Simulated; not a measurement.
Run report: ZrO2, single-point calculation

ZrO2 (C2, 6 atoms in the cell), set up with DFT, PBE, plane waves, PAW.

The structure derives from an entry of the Crystallography Open Database.

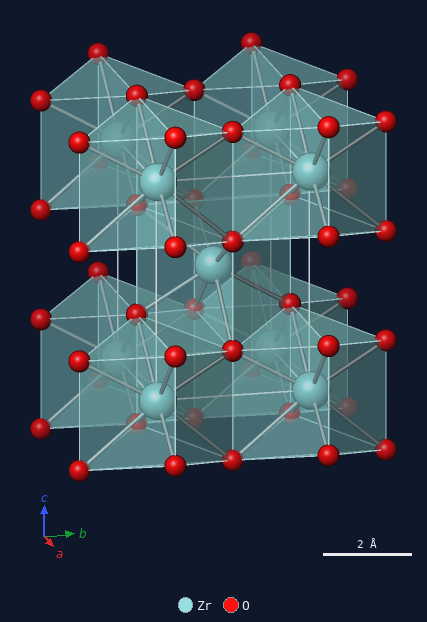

*The structure as given in the input (polyhedral view of the cell of the calculation, seen slightly off an axis; polyhedra are completed across the faces of the cell).*

### Input
```yaml
crystal:
  lattice:
    - [3.5961, 0.0, 0.0]
    - [0.0, 3.5961, 0.0]
    - [0.0, 0.0, 5.177]
  atoms:
    - { symbol: Zr, position: [0.0098315784, 0.0098315784, 0.0], spin: 2.0 }
    - { symbol: Zr, position: [0.5, 0.5, 0.5] }
    - { symbol: O, position: [0.0, 0.5, 0.203] }
    - { symbol: O, position: [0.0, 0.5, 0.703] }
    - { symbol: O, position: [0.5, 0.0, 0.297] }
    - { symbol: O, position: [0.5, 0.0, 0.797] }
basis:
  ecutwfc: 420
kpoints:
  mp_grid: { grid: [6, 6, 6] }
hamiltonian:
  xc: pbe
scf:
  occupations: { method: gaussian, width: 0.05 }
  max_iter: 100
output:
  forces: true
  eigenvalues: true
  stress: true
```

Machine: 2 threads of AMD EPYC (Zen 5), 32 GiB of memory available, shared host.

Command:
```bash
dft run input.yaml --threads 2 --pin off --max-ram 5120MiB --backend cpu --events-out ev --progress --plain --runs-dir out
```

### The program's output
```
Error: inconsistent input (magnetization.spin_polarized): false but per-atom `spin:`, `per_species`, `initial_magnetization`, `magnetic_field`, or `spin_locking` is set
```

### Outcome

```tsv
quantity	value
outcome	refused by the program
space group (tolerance 0.01 Å)	C2 (5)
```

### What went wrong

A setting was made wrong on purpose: a moment without spin polarisation (`magnetization` and `crystal.atoms[0].spin`). The program refused the input: “inconsistent input (magnetization.spin_polarized): false but per-atom `spin:`, `per_species`, `initial_magnetization`, `magnetic_field`, or `spin_locking` is set”

The run behind this (6 atoms in its input) lasted 0.02 s of wall time on 2 threads of AMD EPYC 9R45 (Zen 5). The machine was shared, so the time is rough. The program was a development build.
